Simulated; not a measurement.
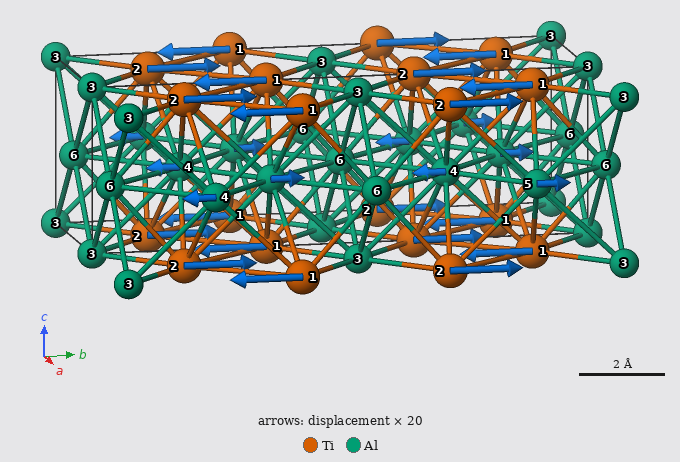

A relaxation of solid TiAl$_{2}$ (set up in Cmmm). The starting structure is drawn; blue arrows show the displacements (the part carried along by the change of the cell is left out), magnified 20 times.

A ball-and-stick model of the conventional cell (2 times the calculation's cell), repeated 2 × 1 × 1 with one cell outlined, seen slightly off an axis. Lengths and directions refer to the drawn axes.

Case: relaxed ecut: 350 eV.

All numbers below come from DFT r2SCAN, scalar-relativistic, plane waves, PAW. Set-up: plane-wave cutoff 350 eV; k-point mesh 10 × 10 × 10; occupations gaussian; smearing width 0.1 eV; no spin polarisation; cell and atoms relaxed; force threshold 0.01 eV/Å; at most 60 steps.

Q: Which element moves most?

A: Titanium: up to 0.089 Å, against 0.042 Å for aluminium.

Q: What happened in the run?

A: The energy falls by 0.117 eV per cell of the calculation in 5 accepted moves (8 points after the start). Largest force component: 0.97 eV/Å at the start, 0.00074 eV/Å at the end. The pressure goes from −1.87 to 0.00 GPa. The line search rejected the trial step at point 1 of the run, counted from 0. The SCF was repeated twice at an unchanged geometry on a basis and grid sized afresh for the cell, which shifted the energy by 8.5 meV per cell of the calculation at most. The largest moves relative to the cell, 0.089 Å, are those of Ti1 and Ti2. Ti1 goes along −b. By element the largest moves are Ti 0.089 Å, Al 0.042 Å. The drawn cell changes as follows: a 3.959 → 3.912 Å (−1.2 %), b 12.094 → 12.068 Å (−0.2 %), c 4.032 → 3.992 Å (−1.0 %); the volume changes by −2.4 %. Among the contacts that change: Ti1–Ti2 3.144 → 2.988 Å, Ti1–Al4 2.923 → 2.871 Å, Al4–Al6 2.907 → 2.857 Å, Al3–Al4 2.932 → 2.884 Å. The space group stays Cmmm (No. 65).

Limits of the set-up: the cutoff lies below the recommended one.

Run time: the r2SCAN cell relaxation behind this (6 atoms in its input) took 4.2 min on one thread of Intel Xeon at 2.7 GHz, with a peak memory of 0.75 GiB. Command: `dft run input.yaml --threads 1 --pin off --max-ram 2560MiB --backend cpu --events-out ev --progress --plain --runs-dir out`. The host was shared, and the program was a development build.
